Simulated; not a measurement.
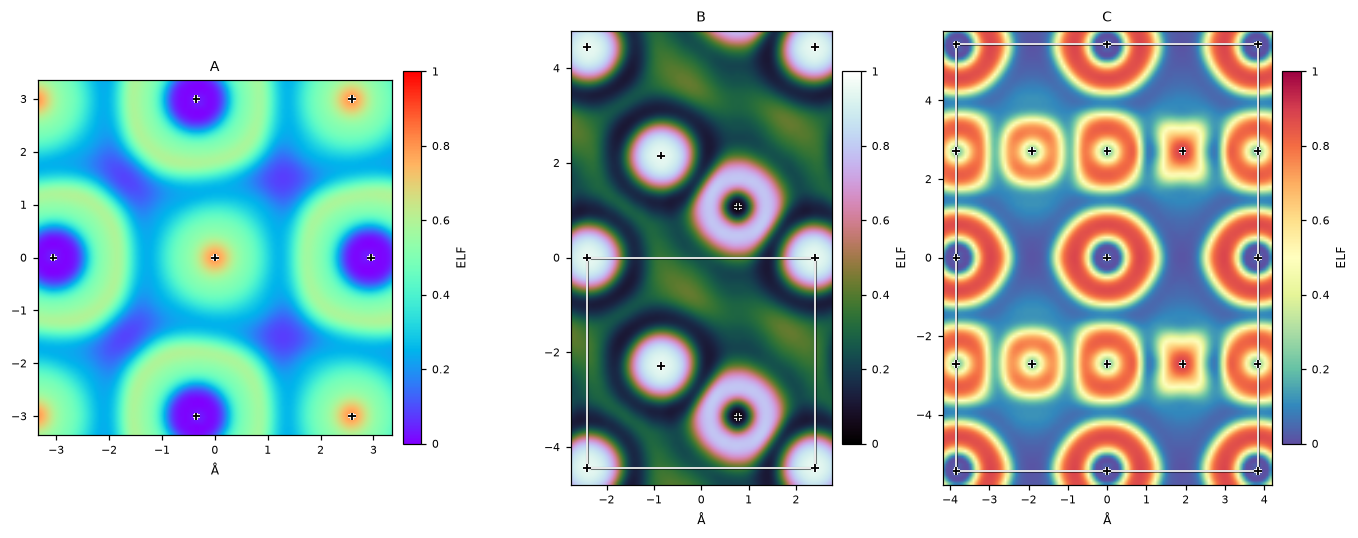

The electron localisation function of 3 systems, each on a plane through atoms (crosses mark nuclei in the plane).

These are results of an electronic-structure code, DFT PBEsol, scalar-relativistic, plane waves, PAW, not measurements.

System 1: HgTe, the (100) plane of the conventional cell. Space group Cmcm; a cell that goes back to a database of computed crystals (as listed there, or changed since), not necessarily the ambient phase.

```
CELL_PARAMETERS angstrom
5.99909 0.00000 0.00000
0.00000 6.00027 0.00000
0.00000 0.00000 6.00867
ATOMIC_POSITIONS crystal
Hg 0.00000 0.78351 0.75000
Hg 0.50000 0.28351 0.75000
Hg 0.00000 0.21649 0.25000
Hg 0.50000 0.71649 0.25000
Te 0.00000 0.27481 0.75000
Te 0.50000 0.77481 0.75000
Te 0.00000 0.72519 0.25000
Te 0.50000 0.22519 0.25000
```

System 2: Ba$_{2}$FeMoO$_{6}$, the (110) plane of the conventional cell. Space group Fm-3m; changed on purpose from its base cell (volume × 0.88, shape and atoms relaxed); computed pressure about 13 GPa in this cell; the program warned that a starting moment wasn't kept; spin-polarised, but the moments vanished.

System 3: Cr$_{2}$N, the (100) plane of the conventional cell. Space group P-31m; changed on purpose from its base cell (volume × 1.06, shape and atoms relaxed); computed pressure about −16 GPa in this cell; computed without spin polarisation.

```
Cr N
1.0
     4.81214    0.00000    0.00000
    -2.40607    4.16743    0.00000
     0.00000    0.00000    4.44286
Cr N
6 3
Direct
  0.32338 0.00000 0.25757
  0.00000 0.32338 0.25757
  0.67662 0.67662 0.25757
  0.00000 0.67662 0.74243
  0.67662 0.00000 0.74243
  0.32338 0.32338 0.74243
  0.33333 0.66667 0.50000
  0.66667 0.33333 0.50000
  0.00000 0.00000 0.00000
```

### Match each panel to its system.

Panel A is system 1, HgTe: the plane holds Hg and Te. Hg–Te (2.95 Å): the ELF is about 0.40 at the midpoint and 0.25 at its lowest between the atoms; no localised pair shows between them. Panel B is system 3, Cr$_{2}$N: the plane holds Cr and N. Cr–N (1.95 Å): the ELF peaks at about 0.80 in the valence shell of N, 0.6 Å from its nucleus, and is about 0.25 at the midpoint; no localised pair shows between them. Panel C is system 2, Ba$_{2}$FeMoO$_{6}$: the plane holds Ba, Fe, Mo and O. Fe–O (1.91 Å): the ELF peaks at about 0.85 in the valence shell of O, 0.6 Å from its nucleus, and is about 0.15 at the midpoint: no shared electron pair shows on this line.

Wall time of the runs: PBEsol single point (4 atoms), 14 s on 2 threads of Intel Xeon 6975P-C (Granite Rapids); PBEsol fixed-volume relaxation (9 atoms), 1.8 min on 2 threads of Intel Xeon Platinum 8259CL (Skylake/Cascade Lake); PBEsol relaxation (10 atoms), 1.8 min on 2 threads of Intel Xeon Platinum 8259CL (Skylake/Cascade Lake). Launch command: `dft run input.yaml --threads 2 --pin off --max-ram 5120MiB --backend cpu --events-out ev --progress --plain --runs-dir out`. Each time covers all that its run computed. The hosts were shared with other jobs. The program was a development build.
